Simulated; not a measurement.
**Single-point calculation, with input and output: BaTiO3 (part 2 of 2)**

BaTiO3 (Amm2, 40 atoms in the cell); DFT PBE, scalar-relativistic, plane waves, PAW, no spin polarisation; cutoff 420 eV, 2×2×2 k-mesh, Gaussian smearing of 0.05 eV. The structure derives from an entry of the Crystallography Open Database.

What the program printed, continued:
```
  k-point 1: bands = ["-46.2320", "-46.2320", "-46.2312", "-46.2312", "-46.2311", "-46.2311", "-46.2303", "-46.2303", "-22.5161", "-22.5161", "-22.5130", "-22.5130", "-22.5048", "-22.5048", "-22.5019", "-22.5019", "-22.4931", "-22.4931", "-22.4904", "-22.4904", "-22.4902", "-22.4902", "-22.4879", "-22.4879", "-22.4672", "-22.4672", "-22.4650", "-22.4650", "-22.4517", "-22.4517", "-22.4498", "-22.4498", "-14.3353", "-14.3353", "-14.2384", "-14.2384", "-14.2323", "-14.2323", "-14.1629", "-14.1629",
      "-6.6481", "-6.6481", "-6.5464", "-6.5464", "-6.5412", "-6.5412", "-5.9669", "-5.9669", "-5.8923", "-5.8923", "-5.8452", "-5.8452", "-5.8423", "-5.8423", "-5.8121", "-5.8121", "-5.7717", "-5.7717", "-5.7502", "-5.7502", "-5.7322", "-5.7322", "-5.7151", "-5.7151", "0.0044", "0.0044", "0.0293", "0.0293", "0.2017", "0.2017", "0.4647", "0.4647", "0.4700", "0.4700", "0.4868", "0.4868", "0.5090", "0.5090", "0.5694", "0.5694",
      "0.6003", "0.6003", "0.6205", "0.6205", "0.6861", "0.6861", "0.6943", "0.6943", "6.0114", "6.0114", "6.2265", "6.2265", "6.2452", "6.2452", "6.5018", "6.5018", "6.8974", "6.8974", "6.9032", "6.9032", "7.1170", "7.1170", "7.1290", "7.1290", "7.1424", "7.1424", "7.1538", "7.1538", "7.3321", "7.3321", "7.5555", "7.5555", "7.5659", "7.5659", "7.8193", "7.8193", "7.8194", "7.8194", "7.8273", "7.8273",
      "7.8344", "7.8344", "8.0227", "8.0227", "8.0289", "8.0289", "8.5269", "8.5269", "8.6593", "8.6593", "8.8383", "8.8383", "8.8964", "8.8964", "8.9070", "8.9070", "8.9081", "8.9081", "8.9892", "8.9892", "9.0557", "9.0557", "9.1770", "9.1770", "9.2087", "9.2087", "9.6866", "9.6866", "9.7232", "9.7232", "9.7475", "9.7475", "9.7570", "9.7570", "9.7803", "9.7803", "9.7865", "9.7865", "10.2313", "10.2313",
      "12.3171", "12.3171", "13.0787", "13.0787", "13.1315", "13.1315", "13.1324", "13.1324", "13.1717", "13.1717", "13.8493", "13.8493", "13.8649", "13.8649", "13.9559", "13.9559", "13.9785", "13.9785", "14.1483", "14.1483", "14.1496", "14.1496", "14.3589", "14.3589", "14.3674", "14.3674"]
  k-point 2: bands = ["-46.2316", "-46.2316", "-46.2316", "-46.2316", "-46.2307", "-46.2307", "-46.2307", "-46.2307", "-22.5034", "-22.5034", "-22.5034", "-22.5034", "-22.4933", "-22.4933", "-22.4925", "-22.4925", "-22.4910", "-22.4910", "-22.4905", "-22.4905", "-22.4902", "-22.4902", "-22.4901", "-22.4901", "-22.4881", "-22.4881", "-22.4877", "-22.4877", "-22.4508", "-22.4508", "-22.4508", "-22.4508", "-14.2876", "-14.2876", "-14.2872", "-14.2872", "-14.1980", "-14.1980", "-14.1978", "-14.1978",
      "-6.5448", "-6.5448", "-6.5445", "-6.5445", "-6.2866", "-6.2866", "-6.2837", "-6.2837", "-5.9057", "-5.9057", "-5.8858", "-5.8858", "-5.8154", "-5.8154", "-5.7981", "-5.7981", "-5.7862", "-5.7862", "-5.7834", "-5.7834", "-5.7319", "-5.7319", "-5.7280", "-5.7280", "0.1189", "0.1189", "0.1208", "0.1208", "0.2744", "0.2744", "0.2748", "0.2748", "0.4015", "0.4015", "0.4067", "0.4067", "0.5503", "0.5503", "0.5621", "0.5621",
      "0.5990", "0.5990", "0.5992", "0.5992", "0.6866", "0.6866", "0.6903", "0.6903", "6.1901", "6.1901", "6.1921", "6.1921", "6.8362", "6.8362", "6.8392", "6.8392", "7.0182", "7.0182", "7.0359", "7.0359", "7.1232", "7.1232", "7.1709", "7.1709", "7.2311", "7.2311", "7.2568", "7.2568", "7.2842", "7.2842", "7.2883", "7.2883", "7.5905", "7.5905", "7.6216", "7.6216", "7.7485", "7.7485", "7.7735", "7.7735",
      "7.8549", "7.8549", "7.8694", "7.8694", "8.1102", "8.1102", "8.1131", "8.1131", "8.2287", "8.2287", "8.2398", "8.2398", "8.7874", "8.7874", "8.8331", "8.8331", "9.2235", "9.2235", "9.2572", "9.2572", "9.2774", "9.2774", "9.3034", "9.3034", "9.3476", "9.3476", "9.3504", "9.3504", "9.6773", "9.6773", "9.7004", "9.7004", "9.7527", "9.7527", "9.7563", "9.7563", "9.7638", "9.7638", "9.7842", "9.7842",
      "13.0219", "13.0219", "13.1447", "13.1447", "13.1569", "13.1569", "13.2690", "13.2690", "13.4089", "13.4089", "13.4125", "13.4125", "13.6146", "13.6146", "13.6246", "13.6246", "14.0193", "14.0193", "14.0465", "14.0465", "14.0745", "14.0745", "14.0978", "14.0978", "14.9171", "14.9171"]
  k-point 5: bands = ["-46.2312", "-46.2312", "-46.2312", "-46.2312", "-46.2312", "-46.2312", "-46.2312", "-46.2312", "-22.4919", "-22.4919", "-22.4919", "-22.4919", "-22.4913", "-22.4913", "-22.4913", "-22.4913", "-22.4896", "-22.4896", "-22.4896", "-22.4896", "-22.4890", "-22.4890", "-22.4890", "-22.4890", "-22.4771", "-22.4771", "-22.4771", "-22.4771", "-22.4771", "-22.4771", "-22.4771", "-22.4771", "-14.2433", "-14.2433", "-14.2433", "-14.2433", "-14.2430", "-14.2430", "-14.2430", "-14.2430",
      "-6.3709", "-6.3709", "-6.3709", "-6.3709", "-6.3692", "-6.3692", "-6.3692", "-6.3692", "-5.8693", "-5.8693", "-5.8693", "-5.8693", "-5.8355", "-5.8355", "-5.8355", "-5.8355", "-5.8221", "-5.8221", "-5.8221", "-5.8221", "-5.7932", "-5.7932", "-5.7932", "-5.7932", "0.2234", "0.2234", "0.2234", "0.2234", "0.2459", "0.2459", "0.2459", "0.2459", "0.2611", "0.2611", "0.2611", "0.2611", "0.2915", "0.2915", "0.2915", "0.2915",
      "0.8175", "0.8175", "0.8175", "0.8175", "0.8201", "0.8201", "0.8201", "0.8201", "6.5920", "6.5920", "6.5920", "6.5920", "6.6026", "6.6026", "6.6026", "6.6026", "7.1812", "7.1812", "7.1812", "7.1812", "7.2019", "7.2019", "7.2019", "7.2019", "7.2568", "7.2568", "7.2568", "7.2568", "7.2793", "7.2793", "7.2793", "7.2793", "7.7653", "7.7653", "7.7653", "7.7653", "7.7909", "7.7909", "7.7909", "7.7909",
      "7.9383", "7.9383", "7.9383", "7.9383", "7.9426", "7.9426", "7.9426", "7.9426", "8.0066", "8.0066", "8.0066", "8.0066", "8.0155", "8.0155", "8.0155", "8.0155", "9.5420", "9.5420", "9.5420", "9.5420", "9.5507", "9.5507", "9.5507", "9.5507", "9.5539", "9.5539", "9.5539", "9.5539", "9.5749", "9.5749", "9.5749", "9.5749", "9.6592", "9.6592", "9.6592", "9.6592", "9.6767", "9.6767", "9.6767", "9.6767",
      "13.4637", "13.4637", "13.4637", "13.4637", "13.4686", "13.4686", "13.4686", "13.4686", "13.5319", "13.5319", "13.5319", "13.5319", "13.5350", "13.5350", "13.5350", "13.5350", "13.5537", "13.5537", "13.5537", "13.5537", "13.5582", "13.5582", "13.5582", "13.5582", "16.2194", "16.2194"]
```

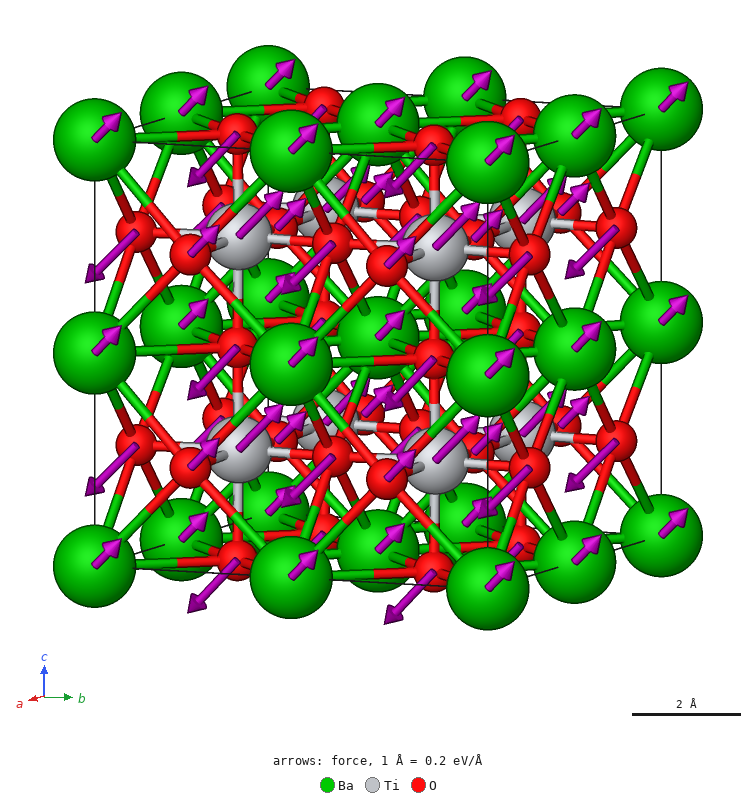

Forces on the atoms as pink arrows (ball-and-stick view of the cell of the calculation, seen slightly off an axis). The largest act on O25, O26, O27, O28, O29, O30 and 10 more (0.30 eV/Å); all 8 Ti atoms (0.26 eV/Å); O17, O18, O19, O20, O21, O22 and 2 more (0.17 eV/Å); all 8 Ba atoms (0.16 eV/Å). Atoms are counted from 1 in the order of the input and aren't labelled in the picture. The geometry is not a stationary point of this energy.

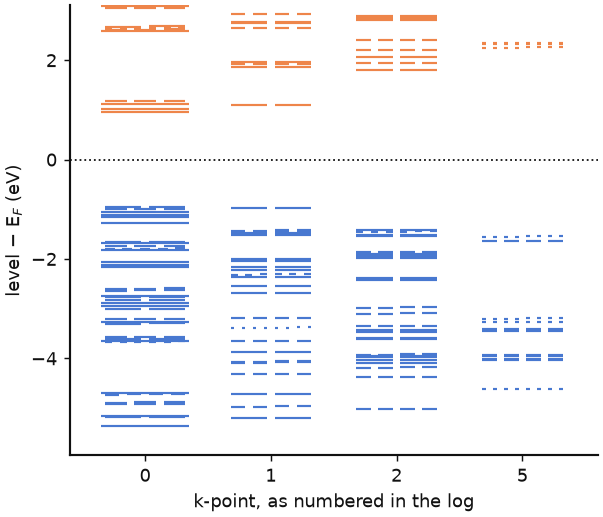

Kohn–Sham levels near the Fermi level (dotted) at the few k-points that the log prints; levels within 0.02 eV of each other stand side by side. Among these points the highest filled and lowest empty levels are 1.90 eV apart, which is the gap on the mesh.

Key numbers:

```tsv
quantity	value
outcome	converged
space group (tolerance 0.01 Å)	Amm2 (38)
electrons treated	320
free energy	−81276.4620 eV
Fermi energy	11.210 eV
gap on the k-point mesh	1.90 eV
largest force (length of the vector)	0.296 eV/Å
wall time	8 s (CPU time 27 s)
peak memory	2.5 GiB
```

Hardware used: 4 threads of Intel Xeon 6975P-C (Granite Rapids). The host was shared, and the program was a development build.
